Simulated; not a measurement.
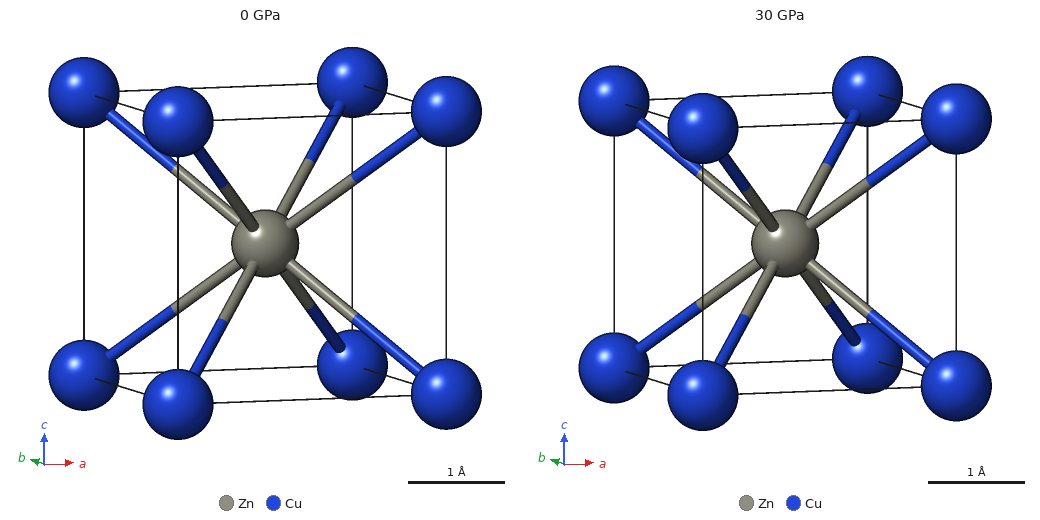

ZnCu, caesium chloride (CsCl, B2) type, space group Pm-3m (No. 221), relaxed (cell and atoms) under a series of hydrostatic pressures; the conventional cell is drawn at the lowest and the highest, to one scale (sticks follow a distance rule). The start was a structure as deposited in the Crystallography Open Database.

Alike in all runs: unnamed code; functional PBE; potentials built-in PAW; cutoff 420 eV; k mesh 9 × 9 × 9 on the run's cell of 2 atoms; occupations fermi-dirac, width 0.05 eV; no spin polarisation; no spin-orbit coupling.

| pressure (GPa) | volume (Å³/atom) | a (Å) |
| --- | --- | --- |
| 0.0 | 13.043 | 2.966 |
| 2.0 | ? | ? |
| 5.0 | 12.533 | 2.927 |
| 10.0 | 12.123 | 2.894 |
| 20.0 | 11.481 | 2.842 |
| 30.0 | 10.986 | 2.801 |

### What equation of state do the given rows imply, and what volume does it predict for the missing row?

The fit gives V0 = 13.05 Å³/atom, B0 = 114 GPa and B0′ = 4.9, which puts the volume at 2.0 GPa at 12.83 Å³/atom. The run gave volume 12.828 Å³/atom; a 2.949 Å.

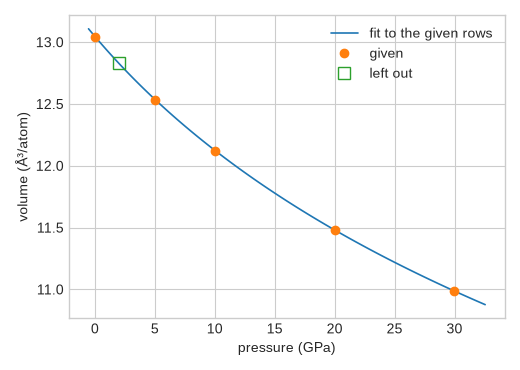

Volume against pressure, with the fit. The structure was kept in its own symmetry, so a change to another phase within this range wouldn't be seen.

Caveat: the plane-wave basis is chosen anew once the cell has moved, so the energies of steps on either side of that aren't comparable.

Cost: 6 timed runs behind this (PBE cell relaxation; inputs of 2 atoms) took 2.4 to 3.1 s of wall time each (median 3 s), on 2 threads of Intel Xeon Platinum 8488C (Sapphire Rapids). Launch command: `dft run input.yaml --threads 2 --pin off --max-ram 5632MiB --backend cpu --events-out ev --progress --plain --runs-dir out`. The hosts were shared with other jobs. The program was a development build.
